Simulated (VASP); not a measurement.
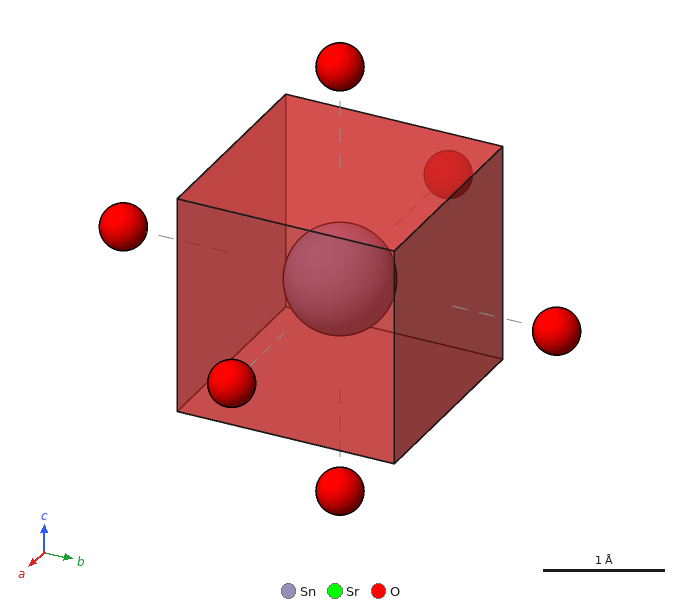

Voronoi–Dirichlet polyhedron, computed geometrically; every face belongs to one neighbour and no atomic radii are used. Central atom: Sn (1a) in SrSnO3; faces take the colour of the neighbour behind them. Origin: an entry of the Crystallography Open Database, as set up for an electronic-structure calculation.

SrSnO3, space group Pm-3m (No. 221), a = 4.025 Å, b = 4.025 Å, c = 4.025 Å, α = 90.00°, β = 90.00°, γ = 90.00°

```tsv
site	Wyckoff	x	y	z
Sn	1a	0.0000	0.0000	0.0000
Sr	1b	0.5000	0.5000	0.5000
O	3d	0.0000	0.0000	0.5000
```

Q: What is the volume of this Voronoi cell?

A: 8.2 Å³, against a mean of 13.0 Å³ per atom in this structure.

Q: Which neighbours share a face with the central atom?

A: 6 O (100 % of the solid angle).

Q: Give the Voronoi index ⟨n3,n4,n5,n6,…⟩ (numbers of faces with 3, 4, 5, 6 … edges).

A: 6 faces, index ⟨0,6,0,0⟩: a cube.

The PBE single point behind this (5 atoms in its input) took 22 s on one MPI rank of AMD EPYC 9R45 (Zen 5). Launch command: `mpirun -np 1 vasp_std > vasp.out`. The host was shared with other jobs.
